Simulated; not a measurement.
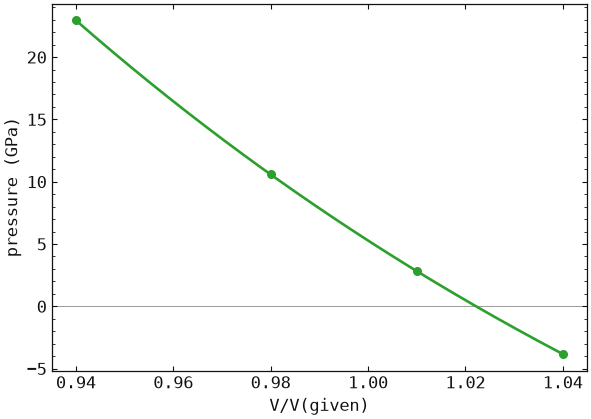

The plot gives the computed pressure against V/V(given).

Calculation: periodic Kohn-Sham DFT of a crystal at fixed atoms, scaled to the stated factor times the given cell; pressure positive in compression. Level: PBE.

**For which of these solids was it computed?**
A. ZrO₂, P4_2/nmc (No. 137), 11.2 Å³/atom
B. TaN, P6_3/mmc (No. 194), 9.9 Å³/atom
C. InSe, R3m (No. 160), 28.8 Å³/atom

A, ZrO₂: pressure from −3.8 GPa to 22.9 GPa. The others give: InSe, pressure from 0.835 GPa to 6.996 GPa; TaN, pressure from 39.8 GPa to 95.9 GPa.

For InSe, limits of the calculation: field gradient without spin-orbit coupling on heavy atoms; the volumes run don't bracket the minimum of the energy, so any equilibrium value is extrapolated; the atomic fractions, and in a volume scan the shape, are frozen while scaling, which makes layered, chain and framework solids too stiff.

For TaN, limits of the calculation: cell far from its zero-pressure volume; field gradient without spin-orbit coupling on heavy atoms; no gap: field gradients move with the k mesh; no spin-orbit coupling on heavy atoms; the volumes run don't bracket the minimum of the energy, so any equilibrium value is extrapolated; the atomic fractions, and in a volume scan the shape, are frozen while scaling, which makes layered, chain and framework solids too stiff.

For ZrO₂, limits of the calculation: the atomic fractions, and in a volume scan the shape, are frozen while scaling, which makes layered, chain and framework solids too stiff.

Cost: 13 timed runs behind this (inputs of 4 to 6 atoms) took 2.6 to 36 s of wall time each (median 22 s), on 1 to 2 threads of various Arm Neoverse and Intel Xeon processors. Launch command of the longest: `dft run input.yaml --threads 1 --pin off --max-ram 4096MiB --backend cpu --events-out ev --progress --plain --runs-dir out`. The hosts were shared, and the program was a development build.
